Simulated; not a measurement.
## Electronic structure of MgO in real space

```cif
data_structure
_symmetry_space_group_name_H-M 'P 1'
_symmetry_Int_Tables_number 1
_cell_length_a 7.2989
_cell_length_b 7.2989
_cell_length_c 7.2989
_cell_angle_alpha 109.471
_cell_angle_beta 109.471
_cell_angle_gamma 109.471
_cell_volume 299.34
loop_
_atom_site_label
_atom_site_type_symbol
_atom_site_fract_x
_atom_site_fract_y
_atom_site_fract_z
_atom_site_occupancy
Mg1 Mg 0.25000 0.75000 0.00000 1
Mg2 Mg 0.00000 0.00000 0.00000 1
Mg3 Mg 0.50000 0.75000 0.75000 1
Mg4 Mg 0.75000 0.25000 0.00000 1
Mg5 Mg 0.25000 0.00000 0.75000 1
Mg6 Mg 0.50000 0.50000 0.00000 1
Mg7 Mg 0.00000 0.25000 0.75000 1
Mg8 Mg 0.75000 0.75000 0.50000 1
Mg9 Mg 0.50000 0.00000 0.50000 1
Mg10 Mg 0.75000 0.50000 0.75000 1
Mg11 Mg 0.00000 0.75000 0.25000 1
Mg12 Mg 0.25000 0.25000 0.50000 1
Mg13 Mg 0.00000 0.50000 0.50000 1
Mg14 Mg 0.75000 0.00000 0.25000 1
Mg15 Mg 0.50000 0.25000 0.25000 1
Mg16 Mg 0.25000 0.50000 0.25000 1
O1 O 0.25000 0.50000 0.75000 1
O2 O 0.00000 0.75000 0.75000 1
O3 O 0.50000 0.50000 0.50000 1
O4 O 0.75000 0.00000 0.75000 1
O5 O 0.25000 0.75000 0.50000 1
O6 O 0.50000 0.25000 0.75000 1
O7 O 0.00000 0.00000 0.50000 1
O8 O 0.75000 0.50000 0.25000 1
O9 O 0.50000 0.75000 0.25000 1
O10 O 0.75000 0.25000 0.50000 1
O11 O 0.00000 0.50000 0.00000 1
O12 O 0.25000 0.00000 0.25000 1
O13 O 0.00000 0.25000 0.25000 1
O14 O 0.75000 0.75000 0.00000 1
O15 O 0.50000 0.00000 0.00000 1
O16 O 0.25000 0.25000 0.00000 1
```

Space group Fm-3m; a cell that goes back to a database of computed crystals (as listed there, or changed since), not necessarily the ambient phase.

The calculation used DFT PBEsol, scalar-relativistic, plane waves, PAW.

The density is the valence pseudo-density of a PAW calculation; it isn't the true density close to the nuclei.

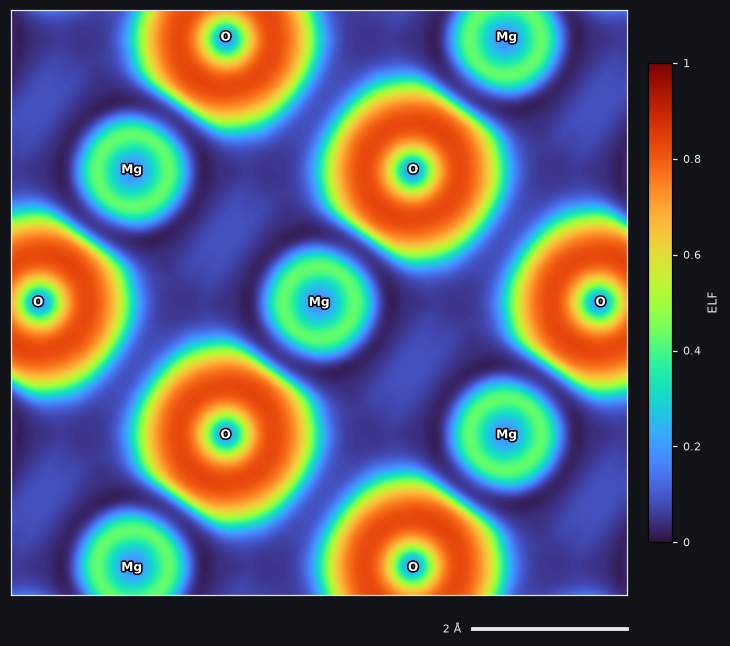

Figure 1. ELF on the (010) plane of the calculation cell.

**What do the fields say about this system?**

The plane passes through Mg and O nuclei.
Mg–O (2.11 Å): the ELF peaks at about 0.85 in the valence shell of O, 0.6 Å from its nucleus, and is about 0.30 at the midpoint: a largely ionic contact.

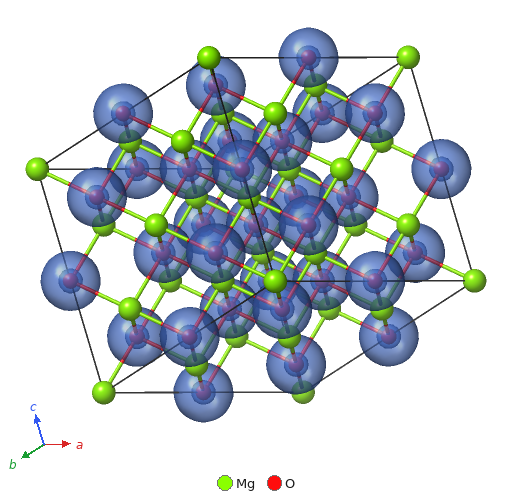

Figure 2. Isosurface of the electron localisation function at 0.7 (blue), seen at an oblique angle. Only the valence region is drawn (cores and ρ < 0.01 e/Å³ removed). Sticks mark near contacts.

**What do the ELF domains correspond to?**

The ELF exceeds this value in 16 regions wrapped around O (the valence shell of each), counted in one cell of 32 atoms. Any copies at cell faces, edges or corners count once.

**Does the calculation make it a metal, or give it a gap?**

It is gapped, with a Kohn–Sham gap of 6.1 eV on the k-point mesh (the band edges may lie off the mesh, which would make the gap smaller).

Timing: the PBEsol single point behind this (32 atoms in its input) took 2.2 s on 8 threads of Arm Neoverse V1, with a peak memory of 0.74 GiB. The command was `dft run input.yaml --threads 8 --pin off --max-ram 16384MiB --backend cpu --events-out ev --progress --plain --runs-dir out`. The host was shared, and the program was a development build.
